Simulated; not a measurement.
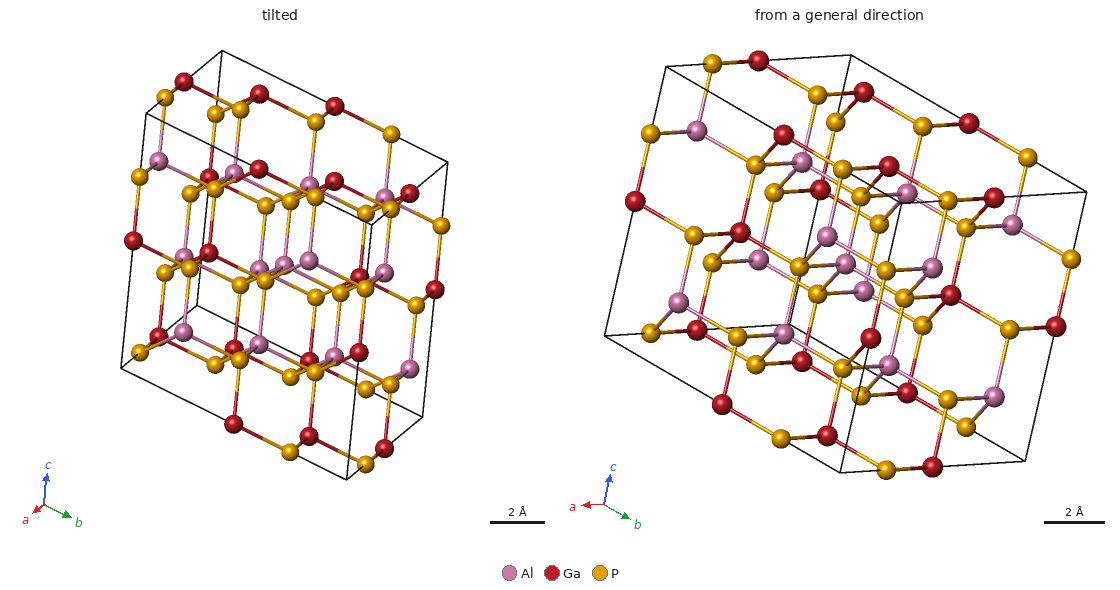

The image is a ball-and-stick drawing of a crystal, viewed slightly off an axis and from a general direction. The supercell is outlined; an atom on or near a face, edge or corner is repeated at each equivalent position. The host is AlGaP₂, in a cell of 32 sites, and the cell is neutral.

**Spot the defect.**

Aluminium on a gallium site (an antisite). It is bonded to four P in a tetrahedral arrangement at about 2.4 Å.

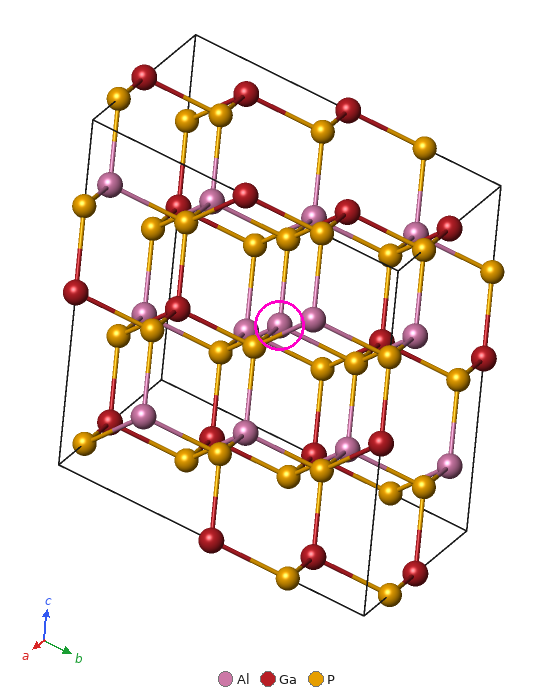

The same cell with a ring at the defect's site.

The atoms were relaxed in the host's cell with the program, DFT PBE, scalar-relativistic, plane waves, PAW.

Timing: the PBE relaxation behind this took 54 s (wall time) on 4 threads of Intel Xeon Platinum 8488C (Sapphire Rapids). Shared machine; development build.
